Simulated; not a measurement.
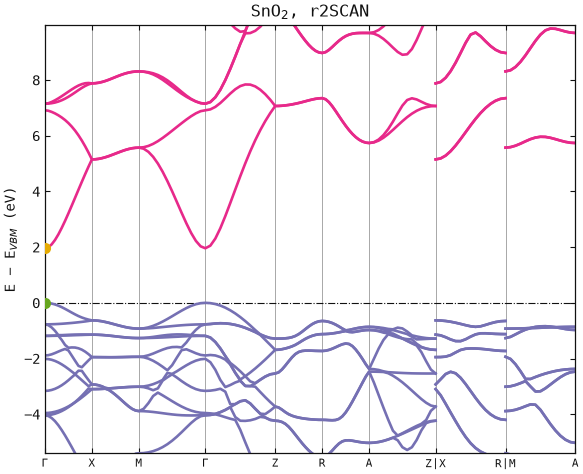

Band structure of rutile-type SnO₂, space group P4_2/mnm (No. 136), 6 atoms in the cell (a = 4.738 Å, c = 3.187 Å (tetragonal axes)). Level of theory: r2SCAN, built-in PAW, no spin polarisation, no spin-orbit coupling, 6×6×8 k mesh, 500 eV cutoff. Energies are counted from the top of the valence band.

The bands leave a gap. The gap along this path is 1.96 eV and direct: both edges lie at Γ. The top valence level at Γ is a single band, not degenerate (spin aside). The top valence band spans 1.3 eV and the lowest conduction band 5.4 eV. The direct gaps are 8.00 eV at R, 8.35 eV at Z and 6.60 eV at A.

The PAW data sets were made with another functional. LDA, GGA and most meta-GGA functionals understate gaps. The cell is at 3 GPa in this functional.

Run time: the r2SCAN band structure behind this (6 atoms in its input) needed 31 s of wall time on 2 threads of Intel Xeon at 2.5 GHz (Skylake/Cascade Lake), with a peak memory of 0.59 GiB. The host was shared with other jobs. The program was a development build.
